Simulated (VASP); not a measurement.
System: Li₂S.

```yaml
crystal:
  lattice:
    - [-5.81995, 2.90997, -2.90997]
    - [-2.90997, -2.90997, -5.81995]
    - [-5.81995, -2.90997, 2.90997]
  atoms:
    - { symbol: Li, position: [0.17067, 0.32397, 0.35266] }
    - { symbol: Li, position: [0.82934, 0.37338, 0.81658] }
    - { symbol: Li, position: [0.98769, 0.98801, 0.33721] }
    - { symbol: Li, position: [0.34370, 0.04158, 0.89163] }
    - { symbol: Li, position: [0.54740, 0.72447, 0.35416] }
    - { symbol: Li, position: [0.05281, 0.67409, 0.83845] }
    - { symbol: Li, position: [0.30799, 0.61970, 0.13140] }
    - { symbol: Li, position: [0.73935, 0.72763, 0.62880] }
    - { symbol: Li, position: [0.95947, 0.34162, 0.11671] }
    - { symbol: Li, position: [0.43500, 0.37183, 0.59977] }
    - { symbol: Li, position: [0.65184, 0.00441, 0.16121] }
    - { symbol: Li, position: [0.10266, 0.02146, 0.64959] }
    - { symbol: S, position: [0.14289, 0.64653, 0.48499] }
    - { symbol: S, position: [0.71186, 0.65393, 0.02092] }
    - { symbol: S, position: [0.80021, 0.32432, 0.48315] }
    - { symbol: S, position: [0.32456, 0.33719, 0.98982] }
    - { symbol: S, position: [0.46656, 0.02907, 0.53286] }
    - { symbol: S, position: [0.02623, 0.96304, 0.01463] }
```

Space group P1; changed on purpose from its base cell (dynamics (nve) at 1800 K, volume × 1.06, from the last frame before); not relaxed (largest force 1.6 eV/Å).

The calculation used Kohn-Sham DFT of a periodic cell, PBE, VASP PAW PBE potentials, recommended in VASP 6.6.1.

Predict the valence pseudo-density and electron localisation function between the atoms.

Li–S (2.47 Å): ρ is about 0.3 e/Å³ halfway; the ELF peaks at about 0.85 in the valence shell of S, 1.0 Å from its nucleus, and falls to about 0 next to Li (a largely ionic contact).

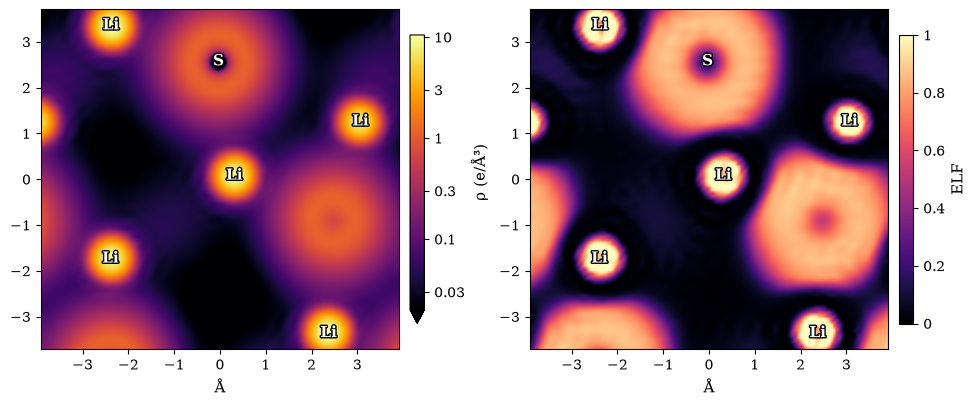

Computed valence pseudo-density and electron localisation function on the (010) plane of the conventional cell, in this order. Atoms just off the plane (S, 0.4 Å away) can leave unmarked features too.

Core electrons are frozen (PAW), and the valence fields are smoothed inside the atomic spheres.

Cost: the PBE single point behind this (18 atoms in its input) took 2.5 min (wall time) on one MPI rank of Intel Xeon Platinum 8559C (Emerald Rapids). The command was `mpirun -np 1 vasp_std > vasp.out`. The host was shared with other jobs, which can slow a run.
